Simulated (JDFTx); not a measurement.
# FeSi2: 7 runs along one coordinate

System: FeSi2 (3 atoms in the cell).
Method: Kohn-Sham DFT of a periodic cell, PBEsol, PseudoDojo-SR-PBEsol-0.4.1-standard, spin-polarised (JDFTx 1.7.0 (patched build)).

The 7 runs differ only in the geometry, by an even scaling of the cell at fixed fractional positions. The structure derives from an entry of the Crystallography Open Database.

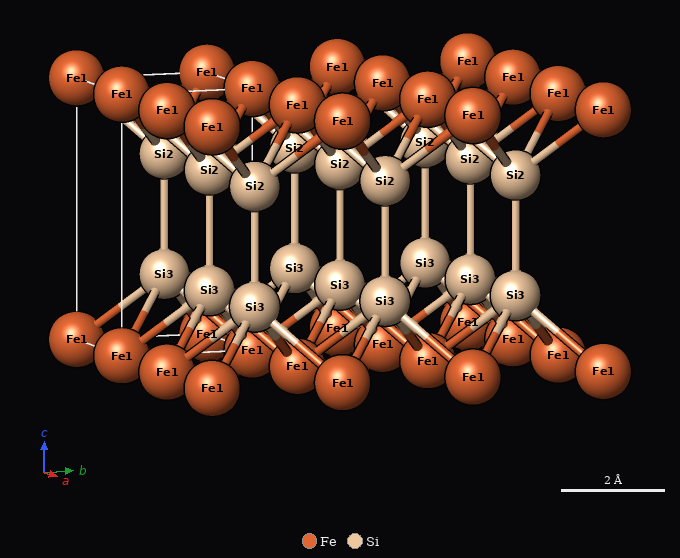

Figure 1. The structure of run 4 (ball-and-stick view of the cell of the calculation, repeated 3 × 3 × 1, seen slightly off an axis; atoms are numbered from 1 in the order of the input). An atom can appear more than once, as a periodic image.

### Input of run 4
```
lattice \
    5.0720249185     0.0000000000     0.0000000000 \
    0.0000000000     5.0720249185     0.0000000000 \
    0.0000000000     0.0000000000     9.6905155671
coords-type Lattice
ion Fe     0.0000000000     0.0000000000     0.0000000000 1
ion Si     0.5000000000     0.5000000000     0.7300000000 1
ion Si     0.5000000000     0.5000000000     0.2700000000 1

ion-species pseudo/Fe.upf
ion-species pseudo/Si.upf
elec-cutoff 45 360
elec-ex-corr gga-PBEsol
kpoint-folding 10 10 5
elec-smearing Fermi 0.0018374661
elec-n-bands 20
spintype z-spin
initial-magnetic-moments Fe 3
elec-initial-magnetization 3 no
electronic-SCF nIterations 100 energyDiffThreshold 1e-09
electronic-minimize nIterations 30 energyDiffThreshold 1e-7
forces-output-coords Cartesian

dump-name run.$VAR
dump End Ecomponents EigStats BandEigs Kpoints Forces Stress
```

Command:
```bash
jdftx -c 1 -i FeSi2.in -o FeSi2.out
```

Lattice vectors (Å) and fractional positions of run 4:
```
   2.684000    0.000000    0.000000
   0.000000    2.684000    0.000000
   0.000000    0.000000    5.128000
Fe  0.000000  0.000000  0.000000
Si  0.500000  0.500000  0.730000
Si  0.500000  0.500000  0.270000
```

Run 6 differs from it as follows:
```diff
-    5.0720249185     0.0000000000     0.0000000000 \
-    0.0000000000     5.0720249185     0.0000000000 \
-    0.0000000000     0.0000000000     9.6905155671
+    5.1387697427     0.0000000000     0.0000000000 \
+    0.0000000000     5.1387697427     0.0000000000 \
+    0.0000000000     0.0000000000     9.8180369747
```

### Results, with one run withheld

| run | volume per atom (Å³) | free energy per atom, from the lowest run given (meV) | pressure (GPa) |
| --- | --- | --- | --- |
| 1 | 11.575 | 22.72 | 12.24 |
| 2 | 11.821 | 7.87 | 7.08 |
| 3 | 12.068 | 0.56 | 2.44 |
| 4 | 12.314 | 0.00 | −1.72 |
| 5 | 12.560 | 5.48 | −5.43 |
| 6 | 12.806 | ? | ? |
| 7 | 13.053 | 31.97 | −11.62 |

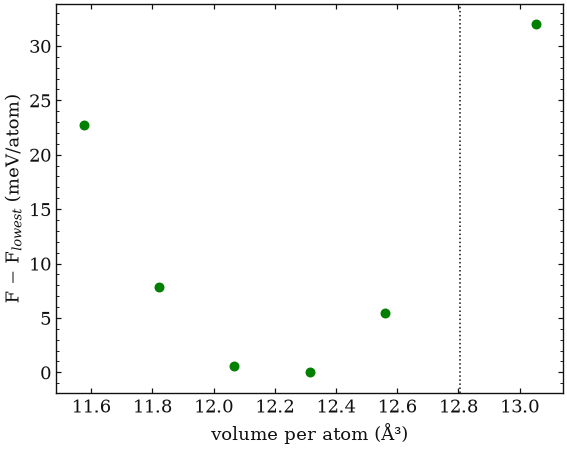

Figure 2. Free energy per atom of the runs given; the dotted line marks run 6.

Estimate the energy of run 6 from the others.

A cubic polynomial in V^(−2/3) (the Birch–Murnaghan form), fitted to the 6 runs given, misses them by at most 0.01 meV per atom. With x = V^(−2/3) − 0.18853 Å⁻², it reads F = −0.53088 − 51.161 x + 4.9023e+05 x² + 8.5397e+05 x³ (meV per atom). At run 6 it gives 16.29 meV per atom, and the run itself gives 16.35. The slope of the fit gives a pressure −dF/dV of −8.66 GPa there, and the run prints −8.73 GPa. The two needn't agree exactly: the fit is approximate, and the printed stress carries an error of its own. The fit has its minimum at 12.211 Å³ per atom, where V d²F/dV² gives 203 GPa. Cell shape and fractional positions are held, so this is the stiffness under even scaling; the relaxed bulk modulus wasn't computed.

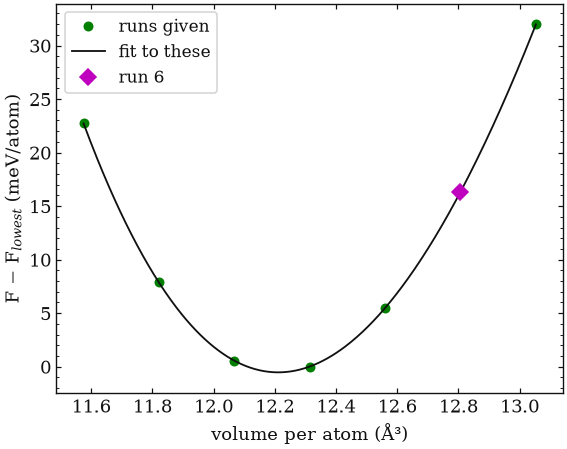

Figure 3. The fit and the withheld run.

### Some lines of the output (run 6)
```
[...]
unit cell volume = 259.264
     Etot =     -129.8752660164867905
        F =     -129.8756010340093781
	HOMO-LUMO gap: +0.000568
	Optical gap  : +0.008526 at state 111 ( [ +0.300000 +0.400000 +0.000000 ] spin -1 )
```

Time and hardware: 7 timed runs behind this (PBEsol equation of state; inputs of 3 atoms) took 2.8 to 3.5 min of wall time each (median 2.9 min), on one thread of AMD EPYC 9R45 (Zen 5). The hosts were shared with other jobs.
